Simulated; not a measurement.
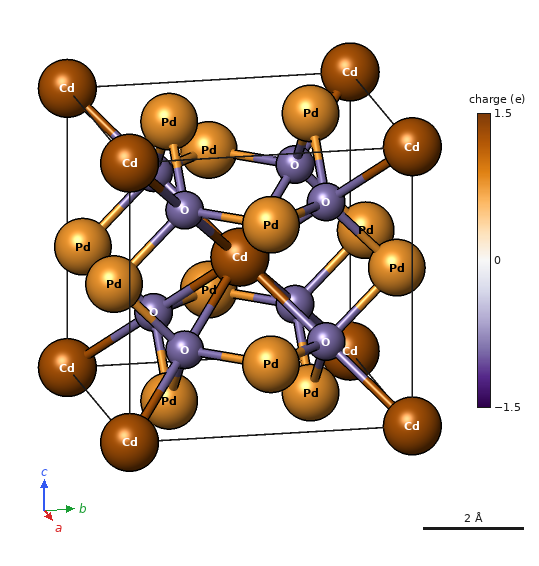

Shown here is a ball-and-stick view of the crystal, taken slightly off an axis. The simulation cell is drawn as a box. The atoms of this CdPd$_{3}$O$_{4}$ cell are coloured by their Bader charge.

Theory: DFT, PAW plane waves, PBE. Numerical settings: a basis cut at 420 eV, the zone sampled with 6×6×6 points, Fermi-Dirac smearing of 0.1 eV, no spin polarisation.

Interpret the colouring.

Most positive: Cd; most negative: O. Charges: about Cd +1.3 e; Pd +0.8 e; O -0.9 e.

About the cell: it is a structure as deposited in the Crystallography Open Database, scaled to 103.5 % of the listed volume, and it is unrelaxed. The program was used for an electronic-structure calculation on it.

The run behind this (16 atoms in its input) took 2.3 min of wall time on one thread (processor not recorded). The program was a development build.
